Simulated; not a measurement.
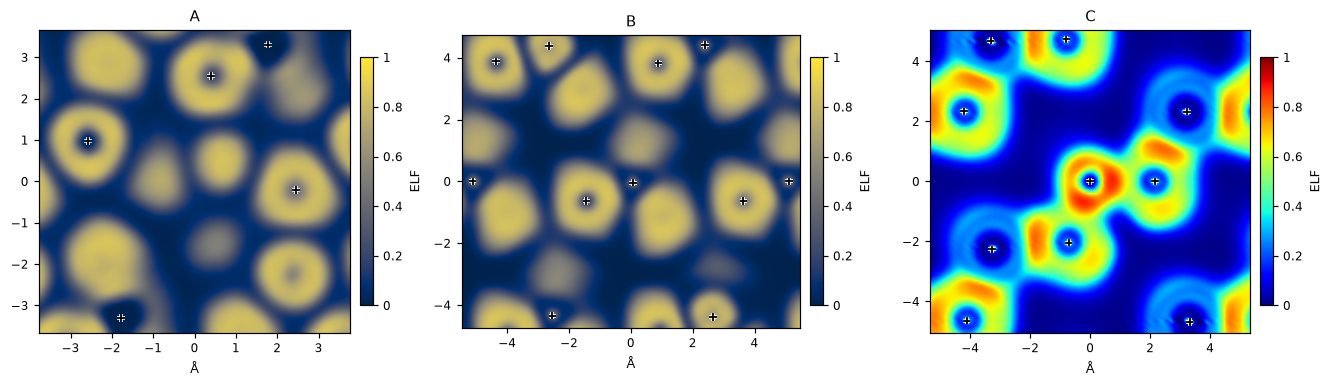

The ELF of 3 systems, each on a plane through atoms (crosses mark nuclei in the plane).

All numbers below come from an electronic-structure code, DFT PBE, scalar-relativistic, plane waves, PAW.

System 1: Zr₇PO₁₆ (cell charge +1, with a compensating background) (cell with a defect), the (001) plane of the calculation cell. 

```cif
data_structure
_symmetry_space_group_name_H-M 'P 1'
_symmetry_Int_Tables_number 1
_cell_length_a 6.8169
_cell_length_b 7.3764
_cell_length_c 7.3764
_cell_angle_alpha 90.577
_cell_angle_beta 116.248
_cell_angle_gamma 116.248
_cell_volume 288.46
loop_
_atom_site_label
_atom_site_type_symbol
_atom_site_fract_x
_atom_site_fract_y
_atom_site_fract_z
_atom_site_occupancy
P1 P 0.12149 0.40779 0.55242 1
Zr1 Zr 0.22712 0.96089 0.99784 1
Zr2 Zr 0.72876 0.50285 0.94724 1
Zr3 Zr 0.68452 0.95450 0.44697 1
Zr4 Zr 0.31878 0.05820 0.56077 1
Zr5 Zr 0.28389 0.50955 0.05588 1
Zr6 Zr 0.78454 0.05921 0.99464 1
Zr7 Zr 0.77724 0.55245 0.49846 1
O1 O 0.11153 0.59765 0.47555 1
O2 O 0.12347 0.18689 0.97694 1
O3 O 0.59327 0.96480 0.67933 1
O4 O 0.62495 0.48526 0.17826 1
O5 O 0.96135 0.38510 0.08387 1
O6 O 0.98464 0.88404 0.58462 1
O7 O 0.56979 0.36811 0.63123 1
O8 O 0.55281 0.88538 0.12634 1
O9 O 0.47329 0.13695 0.88528 1
O10 O 0.48783 0.63393 0.37975 1
O11 O 0.08289 0.21717 0.41431 1
O12 O 0.05300 0.64536 0.86480 1
O13 O 0.34366 0.47977 0.78132 1
O14 O 0.36802 0.00822 0.31246 1
O15 O 0.87293 0.81964 0.00910 1
O16 O 0.87025 0.29627 0.56261 1
```

System 2: Ga₁₅As₁₆C (cell with a defect), the (011̄) plane of the calculation cell. Computed without spin polarisation.

```
C Ga As
1.0
    -5.74598   -5.74598    5.74598
     5.74598    5.74598    5.74598
    -5.74598    5.74598   -5.74598
C Ga As
1 15 16
Direct
  0.25000 0.50000 0.25000
  0.49087 0.50000 0.00172
  0.25000 0.74087 0.00172
  0.75000 0.50000 0.75000
  0.49828 0.74828 0.73915
  0.25000 0.00000 0.75000
  0.00172 0.50000 0.49087
  0.73915 0.74828 0.49828
  0.49828 0.98915 0.49828
  0.25000 0.25172 0.49087
  0.00172 0.74087 0.25000
  0.75000 0.00000 0.25000
  0.49087 0.25172 0.25000
  0.00913 0.01085 0.00913
  0.76085 0.25913 0.00913
  0.00913 0.25913 0.76085
  0.03283 0.28283 0.03283
  0.25000 0.25137 0.74497
  0.00137 0.50000 0.74497
  0.49863 0.24361 0.49863
  0.25000 0.50000 0.46717
  0.99361 0.74863 0.49863
  0.74497 0.25137 0.25000
  0.46717 0.50000 0.25000
  0.25000 0.71717 0.25000
  0.00137 0.99497 0.25000
  0.74497 0.50000 0.00137
  0.49863 0.74863 0.99361
  0.25000 0.99497 0.00137
  0.75503 0.75639 0.75503
  0.50639 0.00503 0.75503
  0.75503 0.00503 0.50639
```

System 3: VSi₇O₁₆ (cell with a defect), the (111) plane of the calculation cell. Spin-polarised.

```
CELL_PARAMETERS angstrom
5.02630 -5.02630 0.00000
-5.02630 -5.02630 0.00000
0.00000 0.00000 -7.37173
ATOMIC_POSITIONS crystal
V 0.50000 0.50000 0.00000
Si 0.00000 0.50000 0.51337
Si 0.00000 0.00000 0.00000
Si 0.50000 0.00000 0.48663
Si 0.75932 0.25548 0.25744
Si 0.25548 0.24068 0.74256
Si 0.24068 0.74452 0.25744
Si 0.74452 0.75932 0.74256
O 0.92691 0.32197 0.39342
O 0.44108 0.30592 0.85768
O 0.42412 0.82513 0.36448
O 0.91044 0.83562 0.87444
O 0.83562 0.08956 0.12556
O 0.32197 0.07309 0.60658
O 0.30592 0.55892 0.14232
O 0.82513 0.57588 0.63552
O 0.69408 0.44108 0.14232
O 0.17487 0.42412 0.63552
O 0.16438 0.91044 0.12556
O 0.67803 0.92691 0.60658
O 0.57588 0.17487 0.36448
O 0.08956 0.16438 0.87444
O 0.07309 0.67803 0.39342
O 0.55892 0.69408 0.85768
```

Question: Which map belongs to which system?

Answer: Panel A is system 1, Zr₇PO₁₆: the plane holds P, Zr and O. P–O (1.58 Å): the ELF peaks at about 0.85 between the atoms, as expected for a short, strongly polar bond. Panel B is system 3, VSi₇O₁₆: the plane holds V, Si and O. Si–O (1.63 Å): the ELF peaks at about 0.85 between the atoms; a polar covalent bond. Panel C is system 2, Ga₁₅As₁₆C: the plane holds C, Ga and As. As–C (2.16 Å): the ELF peaks at about 0.85 between the atoms.

Timing: 3 timed runs behind this (PBE relaxation; inputs of 24 to 32 atoms) took 17 s to 2.1 min of wall time each, on 8 threads of Arm Neoverse V1 or Arm Neoverse V2. Launch command: `dft run input.yaml --threads 8 --pin off --max-ram 16384MiB --backend cpu --events-out ev --progress --plain --runs-dir out`. The hosts were shared, and the program was a development build.
